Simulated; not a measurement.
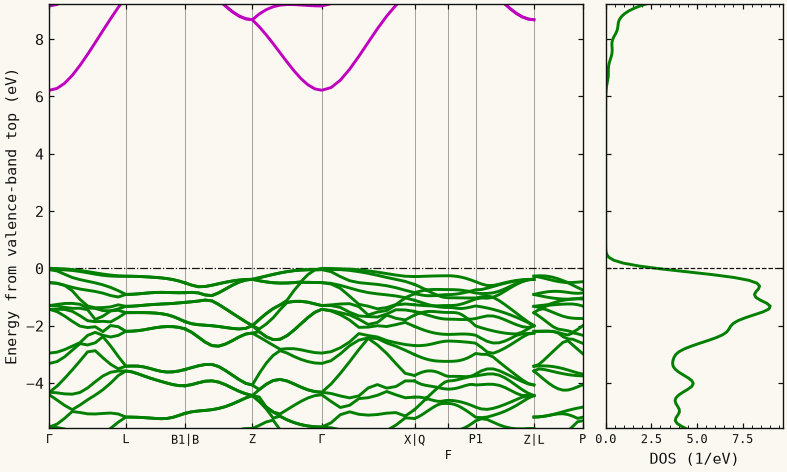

Band structure and density of states. Energies are counted from the top of the valence band. The DOS curve is built from the levels of the k mesh with Gaussians 0.55 eV wide, which also blur the band edges; ripples of that width can come from the mesh.

Q: Which Bravais lattice do the labels of the path belong to?

A: A rhombohedral lattice: the path Γ–L–B1|B–Z–Γ–X|Q–F–P1–Z|L–P runs through the special points of its Brillouin zone.

Calculation on corundum-type Al₂O₃, space group R-3c, 10 atoms in the primitive cell; a = 4.760 Å, c = 12.996 Å (hexagonal axes).

Level of theory: PBE, built-in PAW, no spin polarisation, no spin-orbit coupling, 7×7×7 k mesh, 420 eV cutoff.

Q: Read off the fundamental gap and say whether it is direct.

A: The material is gapped. The gap along this path is 6.22 eV and direct: both edges lie at Γ.

Q: What are the direct gaps at Γ and Z?

A: The direct gaps are 6.22 eV at Γ and 9.06 eV at Z.

Q: How many bands meet at the valence-band top?

A: The top valence level at Γ is a single band, not degenerate (spin aside). The next level lies only 0.04 eV lower.

LDA, GGA and most meta-GGA functionals understate gaps. The cell is at 7 GPa in this functional. In reduced coordinates of the cell that was run, L is (0.5, 0, 0), B1 is (0.5, 0.234, −0.234), B is (0.766, 0.5, 0.234), Z is (0.5, 0.5, 0.5), X is (0.367, 0, −0.367), Q is (0.633, 0.367, 0), F is (0.5, 0.5, 0), P1 is (0.633, 0.633, 0.234) and P is (0.766, 0.367, 0.367).

Timing: the PBE band structure behind this (10 atoms in its input) took 8.1 s on 4 threads of Arm Neoverse V1, with a peak memory of 0.47 GiB. Launch command: `dft run input.yaml --threads 4 --pin off --max-ram 11264MiB --backend cpu --events-out ev --progress --plain --runs-dir out`. The host was shared, and the program was a development build.
